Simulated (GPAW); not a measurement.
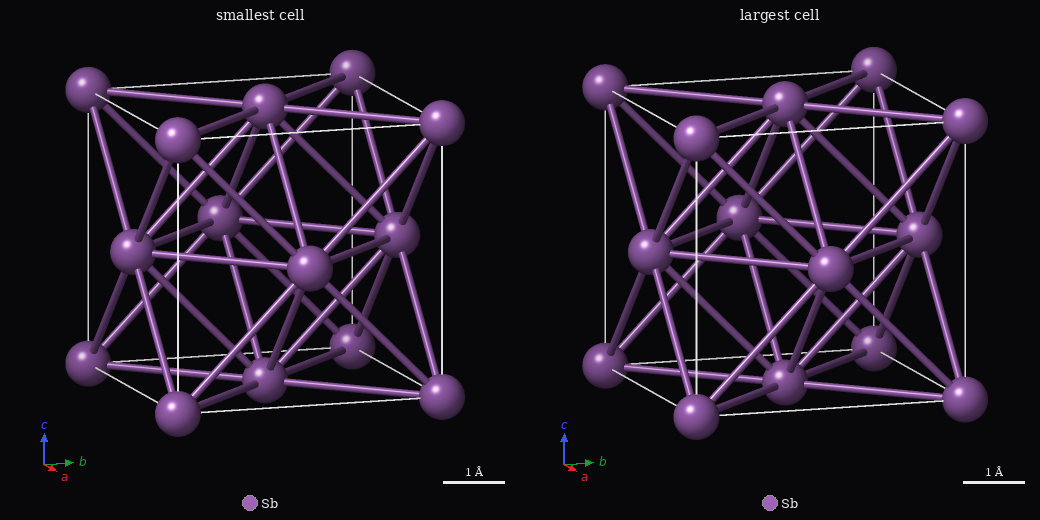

Sb, face-centred cubic (Cu type), space group Fm-3m (No. 225), relaxed (cell and atoms, zero pressure) with five choices of dispersion term on top of PBEsol; the smallest and the largest of the relaxed conventional cells are drawn to one scale (sticks follow a distance rule). The start was a structure listed in the Materials Project. This isn't the form of Sb at room conditions, which is rhombohedral.

Alike in all runs: GPAW 26.7.0; functional PBEsol; potentials PAW data sets generated in the run's folder for this functional; cutoff 600 eV; k mesh 10 × 10 × 10 on the run's cell of 1 atom; occupations fermi-dirac, width 0.05 eV; no spin polarisation; no spin-orbit coupling. All runs are metallic.

```tsv
level	volume (Å³/atom)	a (Å)
D3(BJ)	24.69	4.622
D3	25.33	4.662
D4	25.19	4.653
D3(BJ)-ATM	?	?
none	25.99	4.702
```

Question: Fill in the row of D3(BJ)-ATM.

Answer: Volume 24.82 Å³/atom; a 4.631 Å. That is between D3(BJ) and D4 in volume.

Question: Order the levels by the relaxed volume, smallest first.

Answer: D3(BJ) (24.69 Å³/atom), D3(BJ)-ATM (24.82 Å³/atom), D4 (25.19 Å³/atom), D3 (25.33 Å³/atom), none (25.99 Å³/atom). Rows within a few tenths of a per cent can't be told apart.

Caveat: the grids may change between steps; pairwise dispersion terms can overbind metals strongly.

Cost: 5 timed runs behind this took 45 to 62 s of wall time each (median 61 s), on one thread of Arm Neoverse N1. Among them: PBEsol cell relaxation, 45 s; PBEsol+D3 cell relaxation, 48 s; PBEsol+D3(BJ) cell relaxation, 61 s; PBEsol+D4 cell relaxation, 61 s. The times give a sense of scale, and aren't a controlled comparison. The hosts were shared, so the times are rough.
